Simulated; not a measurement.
## Run report: TaS2, band-structure calculation

TaS2 (3 atoms in the cell), computed with DFT, PBE, all-electron LAPW, scalar-relativistic, no spin polarisation.

The structure derives from an entry of the Crystallography Open Database. It belongs to a series of runs on one base structure; here: equal xx and yy strain of +1 %. Figures and captions count atoms from 1; the log counts them from 0 in places.

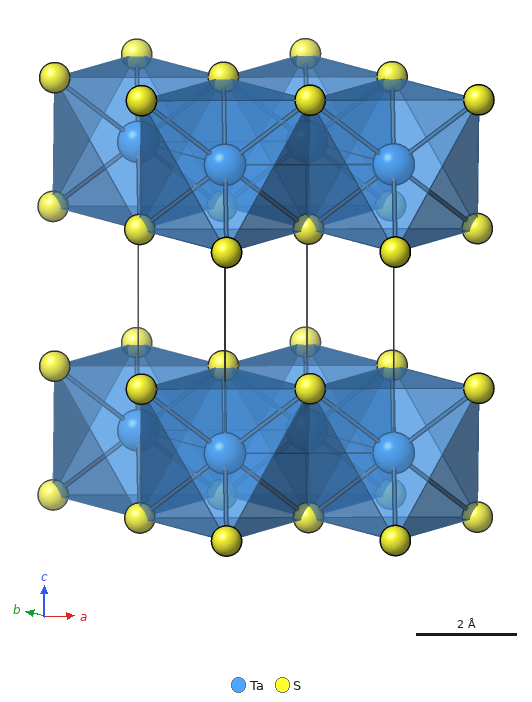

Fig. 1: The input geometry (polyhedral view of the cell of the calculation, seen at an oblique angle; polyhedra are completed across the faces of the cell).

Summary

```csv
quantity,value
outcome,converged
space group (tolerance 0.01 Å),P-3m1 (164)
electrons in bands,71
free energy,−446297.4725 eV
Fermi energy,12.906 eV
pressure,6.10 GPa
electronic character,metal
largest force (length of the vector),0.958 eV/Å
hardware,"1 thread of AMD EPYC (Zen 5), 176 GiB of memory available, shared host"
wall time,14 s
peak memory,0.47 GiB
```

Notes

Spin–orbit coupling is left out, which matters for Ta. The cell holds an odd number of electrons but the run has no spin polarisation.

Input
```yaml
crystal:
  lattice:
    - [3.3835021418, 0.0, 0.0]
    - [-1.6917510709, 2.9301988086, 0.0]
    - [0.0, 0.0, 5.86]
  atoms:
    - { symbol: Ta, position: [0.0, 0.0, 0.0] }
    - { symbol: S, position: [0.3333333333, 0.6666666667, 0.25] }
    - { symbol: S, position: [0.6666666667, 0.3333333333, 0.75] }
kpoints:
  mp_grid: { grid: [9, 9, 5] }
  band_path:
    path:
      - [0.0, 0.0, 0.0]
      - [0.5, 0.0, 0.0]
      - [0.3333333333, 0.3333333333, 0.0]
      - [0.0, 0.0, 0.0]
      - [0.0, 0.0, 0.5]
      - [0.5, 0.0, 0.5]
      - [0.3333333333, 0.3333333333, 0.5]
      - [0.0, 0.0, 0.5]
      - [0.5, 0.0, 0.5]
    npoints: 5
scf:
  occupations: { method: fermi_dirac, width: 0.03 }
hamiltonian:
  xc: pbe
  pseudopotentials: { kind: all_electron, lapw: { basis_error: 0.001 } }
output:
  forces: true
  stress: true
  eigenvalues: true
```

Launch command:
```bash
dft run input.yaml --threads 1 --pin off --max-ram 6144MiB --backend cpu --events-out ev --progress --plain --runs-dir out
```

What the program printed
```
LAPW: plane waves up to 8.533 Å⁻¹, error target 1.0e-3 eV per atom; small_component_spin mean_spin; S in spheres of 1.043 Å, 14 of its electrons in bands, Dirac shells []; Ta in spheres of 1.399 Å, 43 of its electrons in bands, Dirac shells [] (how accurate: hamiltonian.pseudopotentials.lapw.basis_error, Limitations)
Engine: dft, x86_64-unknown-linux-gnu
Pseudopotentials: kind: all_electron
Pseudopotential: Ta, LAPW, valence charge 43, lapw/all_electron/scalar/gaussian/Ta, Koelling and Harmon's equation, gaussian nucleus
Pseudopotential: S, LAPW, valence charge 14, lapw/all_electron/scalar/gaussian/S, Koelling and Harmon's equation, gaussian nucleus
Functional definition: PBE
  parameter kappa = 0.804
  parameter beta = 0.06672455060314922
  exchange = pbe_x(kappa = kappa, mu = beta*pi^2/3)
  correlation = pbe_c(beta = beta)
Crystal: 3 atoms, lattice volume = 58.098 Å³
Basis set: ecut = 277.4436068236859 eV, 597 PW (Γ), exchange–correlation at level 2
Bands: 43, of which v1, the nominal top of the filled ones, is band 36 counted from 1 (35 counted from 0)
Symmetry: 12 space group operations
Space group: P-3m1 (ITA 164), of the structure as read, at distance tolerance 3.9e-5 Å
k-points: 50 of 405
Non-local potential: Ta, projectors of the file, none
Non-local potential: S, projectors of the file, none
Initial density: superposition of atomic densities (chi_scale 0.1, normalization cell, long waves kept (reshape's long-wave potential 0.18 eV rms))
Initial wavefunctions: plane waves of lowest kinetic energy (no species holds an atomic orbital)
Functional: x = pbe(κ = 0.804, μ = 0.2195149727645171), c = pbe(β = 0.06672455060314922)
iter 1 solved again at ethr=2.07e-3 eV; its pass at ethr=1.00e-1 eV (dr2=1.47e0 eV) is discarded
SCF iter   1: F=—  HF=-446298.052925 eV  |F-HF|=—  |Δ(HF+E_count)|=         —  Δρ=4.49e-2  dr2=1.47e0  ethr=2.07e-3  ⟨swp⟩=2.0  Hψ=13917  notcnv=0
preconditioner: auto → LDOS  [insulator: Δε(μ)=0.088 eV  Ē_g=16.890 eV  σ=0.030 eV  W_gap=0.62  n_scr=22 (ndim 8)  ℏωp=27.1 eV  f_vac=0.135  D(μ)=1.00/eV (n_scr^D=2)  ε∞_Penn≈3.6  β→1.0]
SCF iter   2: F=—  HF=-446297.787914 eV  |F-HF|=—  |Δ(HF+E_count)|=   2.65e-1  Δρ=2.65e-2  dr2=4.48e-1  ethr=2.07e-3  ⟨swp⟩=3.0  Hψ=7080  notcnv=0
iter 3 solved again at ethr=4.95e-5 eV; its pass at ethr=6.31e-4 eV (dr2=3.51e-2 eV) is discarded
SCF iter   3: F=—  HF=-446297.517967 eV  |F-HF|=—  |Δ(HF+E_count)|=   2.70e-1  Δρ=6.46e-3  dr2=3.51e-2  ethr=4.95e-5  ⟨swp⟩=2.0  Hψ=11554  notcnv=0
SCF iter   4: F=—  HF=-446297.476094 eV  |F-HF|=—  |Δ(HF+E_count)|=         —  Δρ=3.03e-3  dr2=6.50e-3  ethr=4.95e-5  ⟨swp⟩=2.0  Hψ=6422  notcnv=0
the basis was enlarged: its passes take 542.9 KiB over the memory plan, 1 of 1 planned eigensolver slots
SCF iter   5: F=—  HF=-446297.472420 eV  |F-HF|=—  |Δ(HF+E_count)|=   3.67e-3  Δρ=6.71e-4  dr2=2.53e-4  ethr=9.15e-6  ⟨swp⟩=2.0  Hψ=6119  notcnv=0
SCF iter   6: F=—  HF=-446297.472500 eV  |F-HF|=—  |Δ(HF+E_count)|=   7.96e-5  Δρ=1.62e-4  dr2=1.60e-5  ethr=3.57e-7  ⟨swp⟩=2.2  Hψ=6104  notcnv=0
SCF iter   7: F=—  HF=-446297.472505 eV  |F-HF|=—  |Δ(HF+E_count)|=   4.87e-6  Δρ=2.24e-5  dr2=2.75e-7  ethr=2.25e-8  ⟨swp⟩=3.0  Hψ=6273  notcnv=0
SCF iter   8: F=-446297.472505 eV  HF=-446297.472505 eV  |F-HF|=1.01e-8  |Δ(HF+E_count)|=   7.35e-8  Δρ=4.12e-6  dr2=5.21e-9  ethr=3.88e-10  ⟨swp⟩=3.0  Hψ=6532  notcnv=0
SCF 1 converged in 8 iterations: F = -446297.472505 eV  dr2 = 5.21e-9
NSCF: frozen V_eff on 41 k-points
SCF converged after 8 iterations
Free energy (F): -446297.472505 eV
Harris-Foulkes:  -446297.472505 eV  (|F-HF|=1.01e-8)
Internal energy: -446297.465826 eV  (E = F + TS)
E sigma→0 (E₀):  -446297.469166 eV
Entropy (-TS):   -0.006679 eV (-2.226 meV/atom)
Fermi energy:    12.905623 eV
--- Per-component energies (eV) ---
  E_band       = -7010.525864
  E_kinetic    = 495763.730646
  E_xc         = -10020.626121
  E_electrostatic = -932040.570351  (all electrons and nuclei)
  E_smearing   = -0.006679  (= −TS)
  E_closure    = 0.000000  (closes the sum)
  E_atoms      = -446276.534439  (free atoms, spherical and without spin; not in F)
  Σ components = -446297.472505   (vs F -446297.472505, Δ=0.00e0)
  Basis errors (estimates in eV, not in F): energy 4.8e-4 per atom: plane waves 4.3e-4 (2.5e-4 summed), levels above the bands 4.2e-123, relativity 2.8e-8, radial functions 4.5e-5, core shells 2.6e-8; eigenvalues (radial functions only) 1.7e-6; not estimated: angular momenta, meshes, grids; target (lapw.basis_error) 1.0e-3; muffin-tin radii S 1.043 Å, Ta 1.399 Å
--- Forces (eV/Å), atoms counted from 1 ---
  atom   1  Ta     0.00000000    -0.00000000     0.00000000
  atom   2  S      0.00000000     0.00000000     0.95756542
  atom   3  S      0.00000000    -0.00000000    -0.95756542
  max |Σ_I F_I| component: 5.26e-31 eV/Å
--- Stress (GPa, compression-positive) ---
        4.221890       0.000000       0.000000
        0.000000       4.221890      -0.000000
        0.000000      -0.000000       9.868858
  P = ⅓ Tr σ = 6.1042 GPa (61.042 kbar)
--- Band table (eV; the first three rows and the last of 50) ---
  k-point 0: bands = ["-383.2861", "-383.2861", "-383.2581", "-204.8488", "-204.8488", "-204.8243", "-204.8179", "-204.8179", "-192.9481", "-192.9481", "-137.7236", "-137.7236", "-137.7236", "-137.7236", "-137.7105", "-137.7105", "-55.8941", "-22.3817", "-22.3651", "-22.3651", "-7.7610", "-7.7315", "-7.7141", "-7.7141", "-7.7039", "-7.6936", "-7.6936", "-2.1405", "-0.1006", "6.0424", "8.6432", "8.6432", "11.6001", "12.0402", "12.0402", "12.9140", "12.9140", "13.2466", "16.9036", "16.9036", "17.9960", "18.2702", "21.7130"]
  k-point 1: bands = ["-383.2861", "-383.2861", "-383.2581", "-204.8488", "-204.8488", "-204.8243", "-204.8179", "-204.8179", "-192.9481", "-192.9481", "-137.7236", "-137.7236", "-137.7236", "-137.7236", "-137.7106", "-137.7105", "-55.8941", "-22.3817", "-22.3651", "-22.3651", "-7.7610", "-7.7315", "-7.7142", "-7.7142", "-7.7039", "-7.6936", "-7.6936", "-2.0631", "-0.2585", "6.3803", "8.6533", "8.6533", "10.7948", "11.9913", "11.9913", "12.9041", "12.9041", "13.6972", "17.0412", "17.0412", "18.0168", "18.7956", "21.7974"]
  k-point 2: bands = ["-383.2861", "-383.2861", "-383.2581", "-204.8488", "-204.8488", "-204.8243", "-204.8179", "-204.8179", "-192.9481", "-192.9481", "-137.7236", "-137.7236", "-137.7236", "-137.7236", "-137.7106", "-137.7106", "-55.8941", "-22.3818", "-22.3651", "-22.3651", "-7.7610", "-7.7315", "-7.7142", "-7.7142", "-7.7039", "-7.6936", "-7.6936", "-1.9087", "-0.5339", "7.1038", "8.6700", "8.6700", "9.6492", "11.9147", "11.9147", "12.8875", "12.8875", "14.0695", "17.2773", "17.2773", "18.2402", "19.6653", "21.8888"]
  k-point 49: bands = ["-383.2861", "-383.2861", "-383.2581", "-204.8488", "-204.8488", "-204.8243", "-204.8179", "-204.8179", "-192.9481", "-192.9481", "-137.7237", "-137.7237", "-137.7237", "-137.7237", "-137.7105", "-137.7105", "-55.8813", "-22.5534", "-22.5534", "-22.3219", "-7.7499", "-7.7403", "-7.7128", "-7.7128", "-7.6989", "-7.6989", "-7.6940", "-0.0423", "-0.0423", "7.4040", "7.4040", "7.4494", "9.2201", "9.3766", "9.3766", "14.0636", "14.4060", "14.4060", "17.7888", "17.7888", "20.0137", "21.1458", "21.1458"]
```

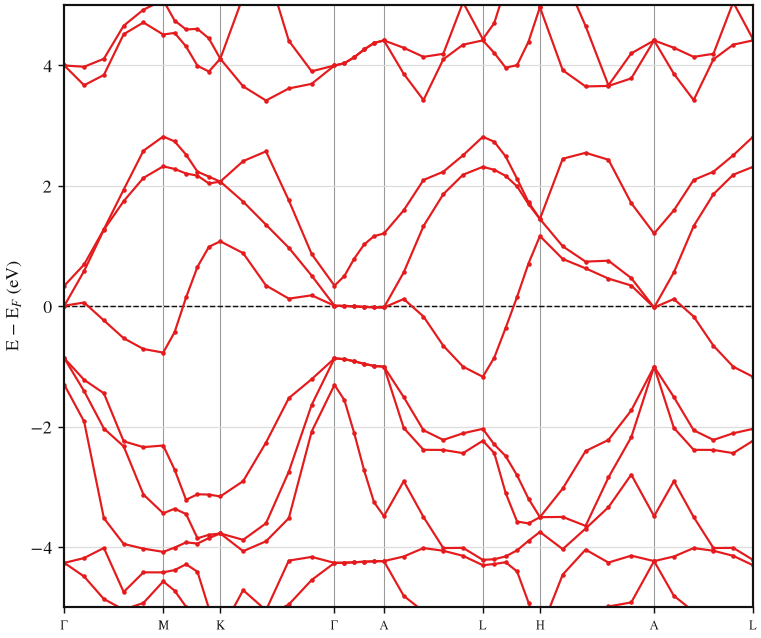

Fig. 2: Band structure along Γ–M–K–Γ–A–L–H–A–L, with energies from the Fermi level. Bands cross the Fermi level: a metal at this level of theory.

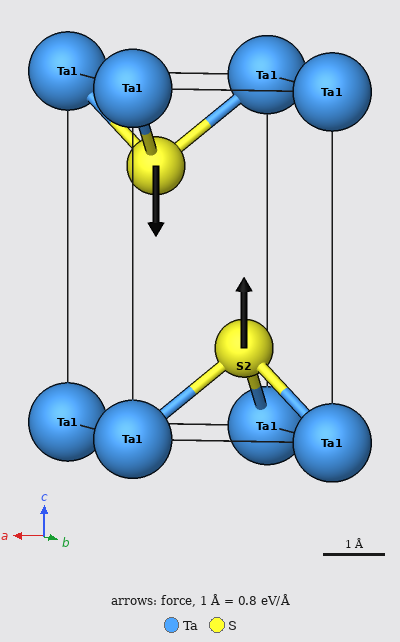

Fig. 3: Forces on the atoms as black arrows (ball-and-stick view of the cell of the calculation, seen at an oblique angle; atoms are numbered from 1 in the order of the input). The largest act on S2, S3 (0.96 eV/Å). The geometry is not a stationary point of this energy.
